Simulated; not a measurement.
Consider Zn15FeSe16 (cell with a defect).

```
CELL_PARAMETERS angstrom
5.73176 5.73176 -5.73176
-5.73176 5.73176 5.73176
5.73176 -5.73176 5.73176
ATOMIC_POSITIONS crystal
Fe 0.50045 0.49966 0.00012
Zn 0.25126 0.49994 0.24965
Zn 0.00058 0.49986 0.50019
Zn 0.50032 0.75038 0.75041
Zn 0.75007 0.49999 0.75093
Zn 0.25084 0.75041 0.99989
Zn 0.00086 0.74959 0.25014
Zn 0.50053 0.99985 0.50020
Zn 0.75059 0.74959 0.50047
Zn 0.25114 0.00111 0.75070
Zn 0.00059 0.99990 0.00017
Zn 0.50096 0.25038 0.25097
Zn 0.74982 0.99860 0.24938
Zn 0.24997 0.24967 0.49988
Zn 0.00021 0.24962 0.74949
Zn 0.75141 0.25051 0.00060
Se 0.49911 0.74639 0.99870
Se 0.25090 0.74987 0.24994
Se 0.00123 0.75062 0.50085
Se 0.50079 0.00057 0.75045
Se 0.75041 0.74991 0.75055
Se 0.25079 0.00052 0.00034
Se 0.00017 0.99941 0.24979
Se 0.50044 0.24995 0.50065
Se 0.75017 0.99939 0.49977
Se 0.25238 0.25323 0.75198
Se 0.00103 0.24999 0.00005
Se 0.50209 0.49996 0.24833
Se 0.75049 0.24916 0.25007
Se 0.25069 0.49998 0.49954
Se 0.99996 0.50003 0.75036
Se 0.74865 0.49998 0.00168
```

Spin-polarised.

Computed with DFT PBE, scalar-relativistic, plane waves, PAW.

**What will maps of the valence pseudo-density, electron localisation function and spin density show?**

Fe–Se (2.46 Å): the density is about 0.48 e/Å³ at the midpoint; the ELF is about 0.55 at the midpoint.
Zn–Se (2.48 Å): ρ is about 0.45 e/Å³ halfway, with its minimum of 0.38 e/Å³ about 1.1 Å from Zn; the ELF is about 0.60 at the midpoint.
The spin density sits on Fe: +3.2 μB in one cell of 32 atoms: a single local moment. The cell of the calculation (32 atoms) carries 4.0 μB of net spin moment.

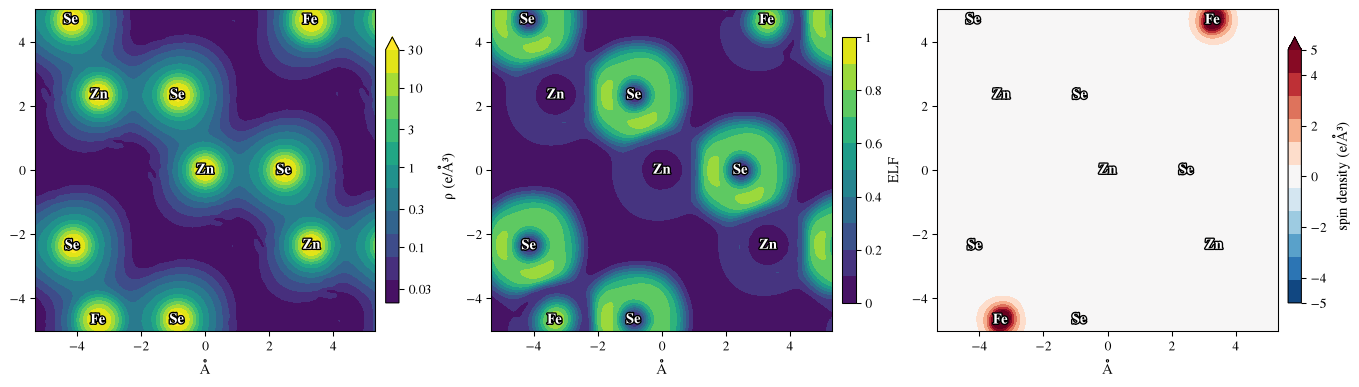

Computed valence pseudo-density, electron localisation function and spin density on the (010) plane of the calculation cell, in this order. 

In a PAW calculation such maps are meaningful between the atoms, not at the nuclei.

Run time: the PBE relaxation behind this (32 atoms in its input) took 11 min of wall time on 4 threads of Arm Neoverse V2, with a peak memory of 4.4 GiB. Launch command: `dft run input.yaml --threads 4 --pin off --max-ram 10240MiB --backend cpu --events-out ev --progress --plain --runs-dir out`. The host was shared with other jobs. The program was a development build.
